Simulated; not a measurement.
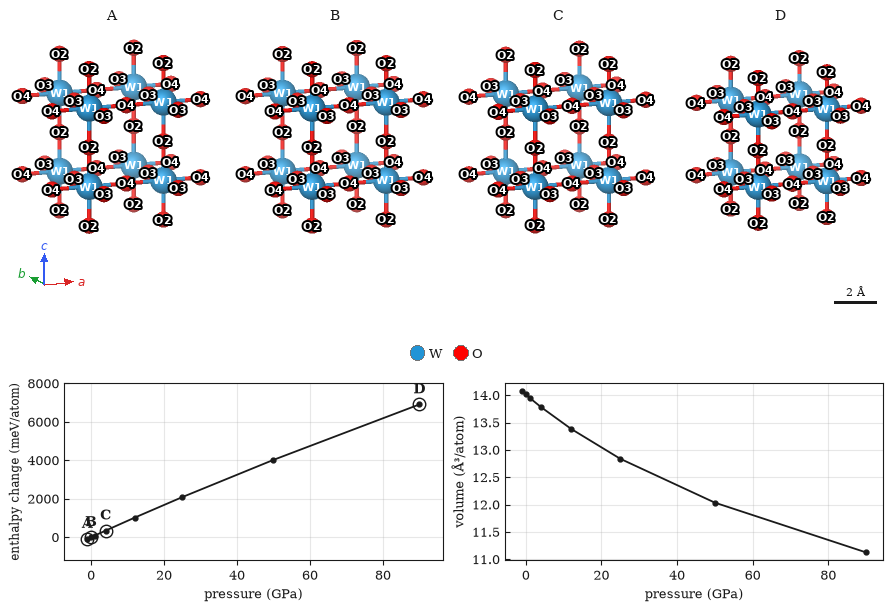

Members of a series of calculations on solid WO3 (set up in Pm-3m), marked on the first curve. Style: ball-and-stick. Shown: the cell of the calculation, slightly off an axis.

Computed with DFT PBE+U, scalar-relativistic, plane waves, PAW. (plane-wave cutoff 420 eV; k-point mesh 8 × 8 × 8; occupations gaussian; smearing width 0.02 eV; U W 6.2 eV; no spin polarisation)

Q: How does the crystal respond to pressure?

A: The structure is relaxed at several pressures. A (pressure −1.0 GPa): enthalpy change −87.7 meV/atom, volume 14.08 Å³ per atom. B (pressure 0.0 GPa): enthalpy change 0.0 meV/atom, volume 14.01 Å³ per atom. C (pressure 4.0 GPa): enthalpy change 347 meV/atom, volume 13.78 Å³ per atom. D (pressure 90.0 GPa): enthalpy change 6911 meV/atom, volume 11.13 Å³ per atom. The rest compares A with D. The drawn cell changes as follows: a = b = c 3.833 → 3.544 Å (−7.5 %); the volume changes by −21.0 %. Near-neighbour distances before and after: O–W 1.916 → 1.772 Å.

Timing: 8 of the runs behind this (inputs of 4 atoms) took 15 to 30 s of wall time each (median 27 s), on one thread of AMD EPYC (Zen 3) or Arm Neoverse V1. For example: PBE+U cell relaxation, 21 s. The hosts were shared with other jobs. The program was a development build.
